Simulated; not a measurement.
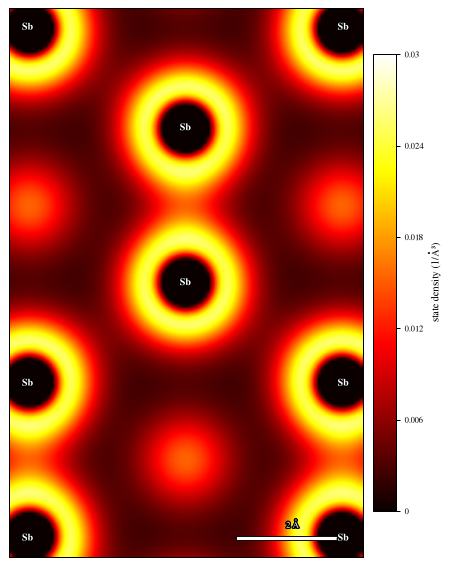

The picture shows: TiSb₂. Density of the Kohn–Sham states from −12.8 to −7.7 eV about the Fermi level (a separate group of bands), scaled to one electron a cell: a map on the (110) plane of the conventional cell.

Space group I4/mcm. Spin-orbit coupling, left out here, splits and shifts the levels of such heavy elements, by tenths of an eV up to several eV.

Level of theory: DFT PBE, scalar-relativistic, plane waves, PAW.

Core electrons are frozen (PAW), so the fields are smoothed inside the atomic spheres.

The calculation's input:

```
crystal:
  lattice:
    - [-3.33, 3.33, 2.909]
    - [3.33, -3.33, 2.909]
    - [3.33, 3.33, -2.909]
  atoms:
    - { symbol: Ti, position: [0.25, 0.25, 0.0] }
    - { symbol: Ti, position: [0.75, 0.75, 0.0] }
    - { symbol: Sb, position: [0.65156, 0.15156, 0.80312] }
    - { symbol: Sb, position: [0.15156, 0.34844, 0.5] }
    - { symbol: Sb, position: [0.34844, 0.84844, 0.19688] }
    - { symbol: Sb, position: [0.84844, 0.65156, 0.5] }
basis:
  ecutwfc: 420
  fft_grid_basis: typed
kpoints:
  mp_grid: { grid: [8, 8, 8] }
hamiltonian:
  xc: pbe
  pseudopotentials: { kind: paw }
scf:
  occupations: { method: gaussian, width: 0.05 }
  n_extra_bands: 6
output:
  forces: true
  stress: false
  eigenvalues: true
  bader: false
  write_density: false
  volumetric_format: npy
  band_densities:
    - { e_range: [-0.25, 0.25] }
    - { e_range: [-1.2, 0.0] }
    - { e_range: [0.0, 1.2] }
    - { e_range: [-6.16, -4.1] }
    - { e_range: [-4.1, -2.05] }
    - { e_range: [-12.8, -7.69] }
  dos:
    e_range: [-30, 8]
    de: 0.02
    method: { smearing: { sigma: 0.03, scheme: gaussian } }
    projected: { site_lists: { Sb: [Sb], Ti: [Ti] } }
checkpoint:
  read: start.run
  write: ck
  compress: false
  write_wavefunctions: false
  write_every: 100000
```

Command:

```sh
dft run input.yaml --threads 2 --pin off --max-ram 4096MiB --backend cpu --events-out ev --progress --plain --runs-dir out
```

The picture shows the conventional cell (a = 6.66 Å, b = 6.66 Å, c = 5.82 Å, α = 90.00°, β = 90.00°, γ = 90.00°).

**Which atoms and orbitals make up these states?**

Löwdin projections on the PAW files' atomic orbitals give Sb 5s (75 %) and Sb 5p (15 %).
In space (atomic cells sized by Bader volumes) the density divides as Sb about 95 % and Ti little.
It nearly vanishes midway along the shortest Ti–Ti contact.
The group holds 8 electrons when full, in the cell of the calculation (6 atoms).

Timing: of two timed runs behind this (inputs of 6 atoms), the shorter took 30 s of wall time and the longer 62 s, on 2 threads of Arm Neoverse N1. The hosts were shared, and the program was a development build.
